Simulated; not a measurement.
Geometry relaxation, with input and output: Ti3AlC2 (part 2 of 2)

Ti3AlC2 (Cmcm, 12 atoms in the cell); DFT PBEsol, scalar-relativistic, plane waves, PAW, no spin polarisation; cutoff 420 eV, 12×12×2 k-mesh, Gaussian smearing of 0.1 eV. The structure derives from an entry of the Crystallography Open Database. It belongs to a series of runs on one base structure; here: uniaxial strain along a, b, c and atoms relaxed: +1.0 %.

Geometry of the input (Å; fractional positions):
```
3.0810  0.0000  0.0000
-1.5405  2.6352  0.0000
0.0000  0.0000  18.4565
Ti 0.0000  0.0000  0.0000
Ti 0.0000  0.0000  0.5000
Ti 0.3333  0.6667  0.1269
Ti 0.6667  0.3333  0.6269
Ti 0.3333  0.6667  0.3731
Ti 0.6667  0.3333  0.8731
Al 0.0000  0.0000  0.2500
Al 0.0000  0.0000  0.7500
C  0.3333  0.6667  0.5692
C  0.6667  0.3333  0.0692
C  0.3333  0.6667  0.9308
C  0.6667  0.3333  0.4308
```

```
basis re-selected at this cell: Δ(F+E_penalty+E_count) = -1.481e-4 eV, ΔP = +0.002 GPa vs the last step (what re-selecting the basis moved, of the pressure what is left beyond the Pulay correction that the steps carried, after the strain that the cell walked since its last selection, with what the two solves' SCF thresholds leave and, on support functions, any second-order correction that the steps lacked; it is no measure of the basis error at this ecutwfc). This SCF's stress stands 1.39e-2 GPa from its target on what of the cell is left free (relax.cell.stress_tol is 1.50e-2 GPa) and its largest allowed force component is 1.55e-3 eV/Å (relax.f_tol is 8.00e-3 eV/Å): within both
SCF converged after 8 iterations
Free energy (F): -16889.282271 eV
Harris-Foulkes:  -16889.282271 eV  (|F-HF|=7.28e-12)
Internal energy: -16889.259872 eV  (E = F + TS)
E sigma→0 (E₀):  -16889.271071 eV
Entropy (-TS):   -0.022398 eV (-1.867 meV/atom)
Fermi energy:    12.418154 eV
--- Per-component energies (eV) ---
  E_band       = -863.492852
  E_kinetic    = 2044.369986
  E_local      = -8777.568511  (includes V_loc(G=0)·N_el)
  E_nonlocal   = 172.849606
  E_hartree    = 3891.940782
  E_xc         = -859.472487
  E_vxc        = -1037.607173  (∫ρ·V_xc dr)
  E_paw        = -7420.477142  (= ΣΔE_a)
  E_vpaw       = -1049.419053  (= ΣTr[D̂ρ^β])
  E_aug_tail   = 0.000734  (compensation charges beyond the density's cutoff)
  E_ewald      = -5941.861828
  E_core_change = 0.958986  (= ΣΔE_core)
  E_smearing   = -0.022398  (= −TS)
  E_closure    = -0.000000  (closes the sum)
  Σ components = -16889.282271   (vs F -16889.282271, Δ=0.00e0)
--- Forces (eV/Å), atoms counted from 1 ---
  atom   1  Ti     0.00000000    -0.00000000     0.00000000
  atom   2  Ti     0.00000000    -0.00000000     0.00000000
  atom   3  Ti     0.00000079     0.00012500     0.00154881
  atom   4  Ti    -0.00000079    -0.00012500     0.00154881
  atom   5  Ti     0.00000079     0.00012500    -0.00154881
  atom   6  Ti    -0.00000079    -0.00012500    -0.00154881
  atom   7  Al     0.00000487    -0.00001522     0.00000000
  atom   8  Al    -0.00000487     0.00001522     0.00000000
  atom   9  C      0.00001125     0.00029881    -0.00059759
  atom  10  C     -0.00001125    -0.00029881    -0.00059759
  atom  11  C      0.00001125     0.00029881     0.00059759
  atom  12  C     -0.00001125    -0.00029881     0.00059759
  max |Σ_I F_I| component: 1.69e-21 eV/Å
--- Stress (GPa, compression-positive) ---
       -3.313172       0.047934       0.000000
        0.047934       0.031550       0.000000
        0.000000       0.000000       0.013901
  P = ⅓ Tr σ = -1.0892 GPa (-10.892 kbar)
--- Band table (eV; the first three rows and the last of 148) ---
  k-point 0: bands = ["-43.8245", "-43.8245", "-43.7710", "-43.7710", "-43.7340", "-43.7340", "-20.4961", "-20.4949", "-20.2469", "-20.2444", "-20.0104", "-20.0104", "-20.0000", "-20.0000", "-19.9931", "-19.9918", "-19.9658", "-19.9657", "-19.9567", "-19.9567", "-19.9454", "-19.9453", "-19.9347", "-19.9347", "0.6284", "0.6567", "2.0868", "2.1808", "4.7240", "4.9951", "6.8042", "7.3508", "9.0307", "9.6277", "9.6292", "9.7254", "9.7267", "9.9121", "10.6954", "10.8879", "10.8922", "10.9843", "10.9885", "11.3821", "13.0894", "13.0994", "13.1063", "13.1954", "13.2016", "13.2296", "14.2198", "14.2424", "14.2527", "14.2598", "14.2810", "14.2993", "14.3173", "14.3618", "15.2791"]
  k-point 1: bands = ["-43.8245", "-43.8245", "-43.7710", "-43.7710", "-43.7340", "-43.7340", "-20.4955", "-20.4955", "-20.2456", "-20.2456", "-20.0104", "-20.0104", "-20.0000", "-20.0000", "-19.9924", "-19.9924", "-19.9657", "-19.9657", "-19.9567", "-19.9567", "-19.9453", "-19.9453", "-19.9347", "-19.9347", "0.6423", "0.6423", "2.1332", "2.1332", "4.8513", "4.8513", "7.0624", "7.0624", "9.4247", "9.4247", "9.6285", "9.6285", "9.7262", "9.7262", "10.8901", "10.8901", "10.9862", "10.9862", "11.1052", "11.1052", "13.0944", "13.0944", "13.1691", "13.1691", "13.2019", "13.2019", "14.2284", "14.2284", "14.2688", "14.2688", "14.2784", "14.2784", "14.3408", "14.3408", "15.2984"]
  k-point 2: bands = ["-43.8198", "-43.8197", "-43.7676", "-43.7675", "-43.7319", "-43.7319", "-20.4860", "-20.4849", "-20.2490", "-20.2467", "-20.0269", "-20.0267", "-20.0208", "-20.0208", "-20.0087", "-20.0079", "-19.9719", "-19.9719", "-19.9678", "-19.9675", "-19.9547", "-19.9546", "-19.9473", "-19.9473", "0.7518", "0.7781", "2.1525", "2.2347", "4.8610", "5.0949", "6.9645", "7.4816", "8.8643", "9.4742", "9.6758", "9.6773", "9.8462", "10.0944", "10.3657", "10.6922", "10.8574", "10.8612", "11.0579", "11.3949", "12.9753", "13.0057", "13.1067", "13.1861", "13.1994", "13.2888", "13.8711", "13.9823", "14.0415", "14.0818", "14.3962", "14.4463", "14.4884", "14.4979", "15.2850"]
  k-point 147: bands = ["-43.7475", "-43.7475", "-43.7222", "-43.7222", "-43.7130", "-43.7130", "-20.4723", "-20.4723", "-20.4177", "-20.4177", "-20.3378", "-20.3378", "-20.1806", "-20.1806", "-20.1354", "-20.1354", "-20.1257", "-20.1257", "-20.0428", "-20.0428", "-20.0309", "-20.0309", "-19.9816", "-19.9816", "2.4861", "2.4861", "3.0601", "3.0601", "7.0520", "7.0520", "8.4610", "8.4610", "9.0800", "9.0800", "9.5218", "9.5218", "9.6374", "9.6374", "9.7378", "9.7378", "10.1691", "10.1691", "10.8591", "10.8591", "10.9122", "10.9122", "11.6665", "11.6665", "14.1030", "14.1030", "14.7289", "14.7289", "14.9732", "14.9732", "15.3327", "15.3327", "15.4935", "15.4935", "15.5335"]
--- Relaxed structure (4 steps of the walk, 4 accepted, 1 SCFs on fresh bases) ---
  F+E_penalty+E_count = -16889.28227052 eV   max|allowed force component| = 1.549e-3 eV/Å   (the final SCF, on the basis selected at the relaxed cell)
  cell:  # Å, volume = 150.0204 Å³
    - [3.0809824877686616, -0.0005185121059727162, 0.0]
    - [-1.5409347310568986, 2.636963826585924, 0.0]
    - [0.0, 0.0, 18.4671391598923]
  atoms:
    - { symbol: Ti, position: [7.636161247179259e-21, 1.371442551868391e-20, 2.0869917184356465e-35] }
    - { symbol: Ti, position: [7.636161247179259e-21, 1.371442551868391e-20, 0.5] }
    - { symbol: Ti, position: [0.33273445479570407, 0.6654162420199385, 0.12678343908428494] }
    - { symbol: Ti, position: [0.6672655452042962, 0.3345837579800616, 0.6267834390842849] }
    - { symbol: Ti, position: [0.33273445479570407, 0.6654162420199385, 0.37321656091571515] }
    - { symbol: Ti, position: [0.6672655452042962, 0.3345837579800616, 0.873216560915715] }
    - { symbol: Al, position: [-0.0022902933839006848, -0.00479823419559255, 0.25] }
    - { symbol: Al, position: [0.0022902933839006848, 0.00479823419559255, 0.7499999999999999] }
    - { symbol: C, position: [0.333364000268002, 0.6667275505378842, 0.5692164984550925] }
    - { symbol: C, position: [0.6666359997319979, 0.3332724494621158, 0.06921649845509249] }
    - { symbol: C, position: [0.333364000268002, 0.6667275505378842, 0.9307835015449075] }
    - { symbol: C, position: [0.6666359997319979, 0.3332724494621158, 0.43078350154490747] }
```

Trajectory as extended XYZ (Å, eV, eV/Å), 5 frames, from step=1 to step=5
```
12
Lattice="3.0810 0.0000 0.0000 -1.5405 2.6352 0.0000 0.0000 0.0000 18.4565" Properties=species:S:1:pos:R:3:forces:R:3 step=1 energy=-16889.28157 pressure_GPa=-0.93
Ti    0.0000    0.0000    0.0000    0.0000   0.0000   0.0000
Ti    0.0000    0.0000    9.2283    0.0000   0.0000   0.0000
Ti    0.0000    1.7568    2.3415    0.0000  -0.0238  -0.0191
Ti    1.5405    0.8784   11.5698    0.0000   0.0238  -0.0191
Ti    0.0000    1.7568    6.8868    0.0000  -0.0238   0.0191
Ti    1.5405    0.8784   16.1150    0.0000   0.0238   0.0191
Al    0.0000    0.0000    4.6141    0.0000  -0.0255   0.0000
Al    0.0000    0.0000   13.8424    0.0000   0.0255   0.0000
C     0.0000    1.7568   10.5049    0.0000  -0.0305   0.0264
C     1.5405    0.8784    1.2766    0.0000   0.0305   0.0264
C     0.0000    1.7568   17.1799    0.0000  -0.0305  -0.0264
C     1.5405    0.8784    7.9516    0.0000   0.0305  -0.0264
12
Lattice="3.0810 -0.0006 0.0000 -1.5410 2.6371 0.0000 0.0000 0.0000 18.4773" Properties=species:S:1:pos:R:3:forces:R:3 step=2 energy=-16889.28180 pressure_GPa=-1.16
Ti    0.0000    0.0000    0.0000    0.0000   0.0000   0.0000
Ti    0.0000    0.0000    9.2387    0.0000   0.0000   0.0000
Ti    0.0001    1.7566    2.3413   -0.0018  -0.0251   0.0056
Ti    1.5399    0.8800   11.5799    0.0018   0.0251   0.0056
Ti    0.0001    1.7566    6.8974   -0.0018  -0.0251  -0.0056
Ti    1.5399    0.8800   16.1361    0.0018   0.0251  -0.0056
Al    0.0006   -0.0169    4.6193    0.0002   0.0146   0.0000
Al   -0.0006    0.0169   13.8580   -0.0002  -0.0146   0.0000
C    -0.0005    1.7579   10.5162    0.0001  -0.0139   0.0131
C     1.5405    0.8787    1.2776   -0.0001   0.0139   0.0131
C    -0.0005    1.7579   17.1997    0.0001  -0.0139  -0.0131
C     1.5405    0.8787    7.9611   -0.0001   0.0139  -0.0131
12
Lattice="3.0810 -0.0004 0.0000 -1.5409 2.6366 0.0000 0.0000 0.0000 18.4689" Properties=species:S:1:pos:R:3:forces:R:3 step=3 energy=-16889.28211 pressure_GPa=-1.10
Ti    0.0000    0.0000    0.0000    0.0000   0.0000   0.0000
Ti    0.0000    0.0000    9.2345    0.0000   0.0000   0.0000
Ti   -0.0001    1.7547    2.3418   -0.0003  -0.0071  -0.0030
Ti    1.5403    0.8815   11.5763    0.0003   0.0071  -0.0030
Ti   -0.0001    1.7547    6.8926   -0.0003  -0.0071   0.0030
Ti    1.5403    0.8815   16.1271    0.0003   0.0071   0.0030
Al    0.0003   -0.0133    4.6172    0.0000   0.0021   0.0000
Al   -0.0003    0.0133   13.8517    0.0000  -0.0021   0.0000
C    -0.0003    1.7580   10.5129   -0.0002  -0.0070  -0.0003
C     1.5404    0.8782    1.2784    0.0002   0.0070  -0.0003
C    -0.0003    1.7580   17.1905   -0.0002  -0.0070   0.0003
C     1.5404    0.8782    7.9560    0.0002   0.0070   0.0003
12
Lattice="3.0810 -0.0005 0.0000 -1.5409 2.6370 0.0000 0.0000 0.0000 18.4671" Properties=species:S:1:pos:R:3:forces:R:3 step=4 energy=-16889.28212 pressure_GPa=-1.09
Ti    0.0000    0.0000    0.0000    0.0000   0.0000   0.0000
Ti    0.0000    0.0000    9.2336    0.0000   0.0000   0.0000
Ti   -0.0002    1.7545    2.3413    0.0000   0.0001   0.0016
Ti    1.5403    0.8819   11.5749    0.0000  -0.0001   0.0016
Ti   -0.0002    1.7545    6.8922    0.0000   0.0001  -0.0016
Ti    1.5403    0.8819   16.1258    0.0000  -0.0001  -0.0016
Al    0.0003   -0.0127    4.6168    0.0000   0.0000   0.0000
Al   -0.0003    0.0127   13.8504    0.0000   0.0000   0.0000
C    -0.0003    1.7580   10.5118    0.0000   0.0003  -0.0006
C     1.5403    0.8785    1.2782    0.0000  -0.0003  -0.0006
C    -0.0003    1.7580   17.1889    0.0000   0.0003   0.0006
C     1.5403    0.8785    7.9553    0.0000  -0.0003   0.0006
12
Lattice="3.0810 -0.0005 0.0000 -1.5409 2.6370 0.0000 0.0000 0.0000 18.4671" Properties=species:S:1:pos:R:3:forces:R:3 step=5 energy=-16889.28227 pressure_GPa=-1.09
Ti    0.0000    0.0000    0.0000    0.0000   0.0000   0.0000
Ti    0.0000    0.0000    9.2336    0.0000   0.0000   0.0000
Ti   -0.0002    1.7545    2.3413    0.0000   0.0001   0.0015
Ti    1.5403    0.8819   11.5749    0.0000  -0.0001   0.0015
Ti   -0.0002    1.7545    6.8922    0.0000   0.0001  -0.0015
Ti    1.5403    0.8819   16.1258    0.0000  -0.0001  -0.0015
Al    0.0003   -0.0127    4.6168    0.0000   0.0000   0.0000
Al   -0.0003    0.0127   13.8504    0.0000   0.0000   0.0000
C    -0.0003    1.7580   10.5118    0.0000   0.0003  -0.0006
C     1.5403    0.8785    1.2782    0.0000  -0.0003  -0.0006
C    -0.0003    1.7580   17.1889    0.0000   0.0003   0.0006
C     1.5403    0.8785    7.9553    0.0000  -0.0003   0.0006
```

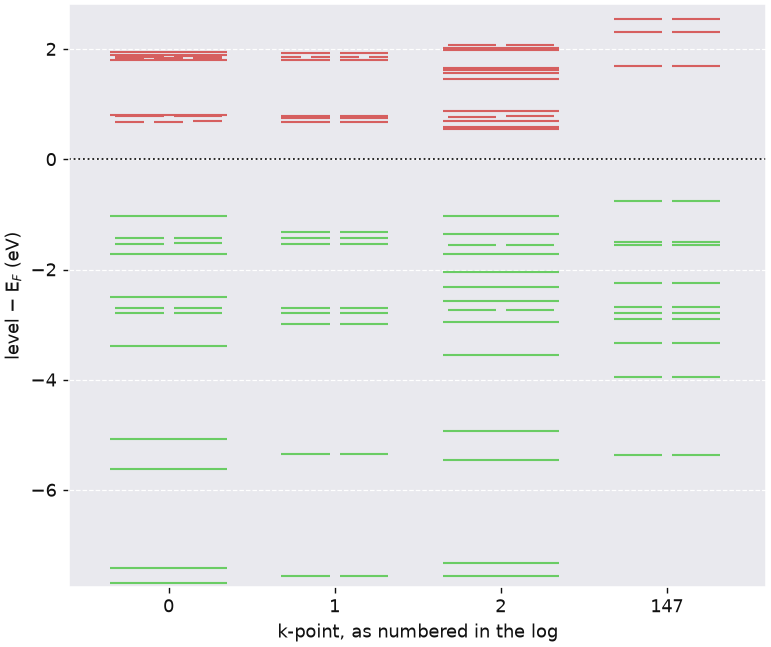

Kohn–Sham levels near the Fermi level (dotted) at the few k-points that the log prints; levels within 0.02 eV of each other stand side by side. The system is metallic on the full mesh.

Results in brief

| quantity | value |
| --- | --- |
| outcome | converged |
| space group (tolerance 0.01 Å) | Cmcm (63) |
| electrons treated | 94 |
| free energy | −16889.2823 eV |
| Fermi energy | 12.418 eV |
| gap on the k-point mesh | none (metallic) |
| pressure | −1.09 GPa |
| final volume | 150.02 Å³ |
| largest force (length of the vector) at the end | 0.002 eV/Å |
| final cell | a = 3.081 Å, b = 3.054 Å, c = 18.467 Å, α = 90.00°, β = 90.00°, γ = 120.31° |
| wall time | 2.4 min (CPU time 4.8 min) |
| peak memory | 1.1 GiB |

Hardware used: 2 threads of Arm Neoverse V2. The host was shared with other jobs. The program was a development build.
